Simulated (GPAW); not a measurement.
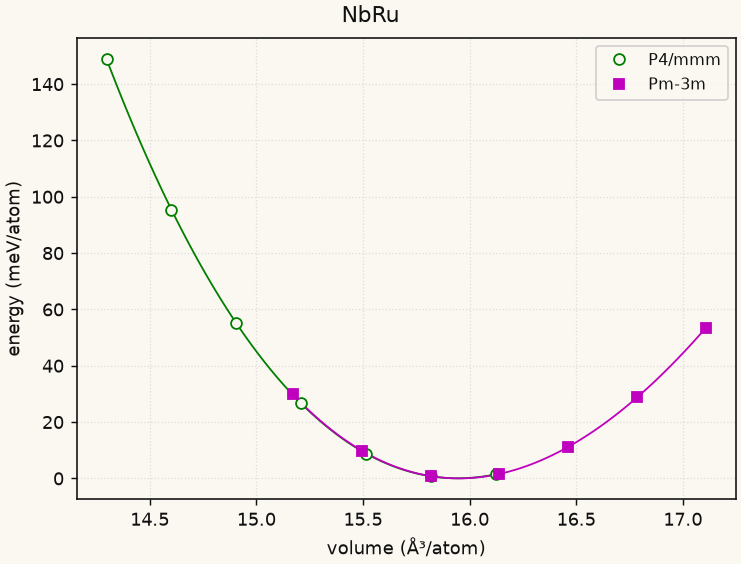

Energy against volume, with one curve for each structure, for NbRu. Each energy curve has its own zero, so the curves don't rank the structures.

Settings that differ: P4/mmm: k mesh 9×9×8; Pm-3m: k mesh 8×8×8.

The fitted equilibrium volumes, smallest first, are P4/mmm 15.944, Pm-3m 15.950 Å³/atom. The fitted bulk moduli, smallest first, are Pm-3m 230.2, P4/mmm 232.5 GPa.

Calculation (GPAW 26.7.0): PAW DFT in plane waves, on a grid or in atomic orbitals, no spin polarisation; energies at scaled volumes of the given cell, shape and fractions fixed, counted from the fit's minimum, third-order Birch-Murnaghan fit. Level: PBE.

occupations Fermi–Dirac; smearing width 0.05 eV; potentials GPAW PAW data sets (gpaw data 1.2.1); wave cutoff 600 eV.

Keep in mind: the atomic fractions, and in a volume scan the shape, are frozen while scaling, which makes layered, chain and framework solids too stiff.

Cost: of two timed runs behind this (PBE equation of state; inputs of 2 atoms), the shorter needed 2.5 min of wall time and the longer 4.7 min, on one thread of Arm Neoverse V1. The hosts were shared with other jobs, which can slow a run.
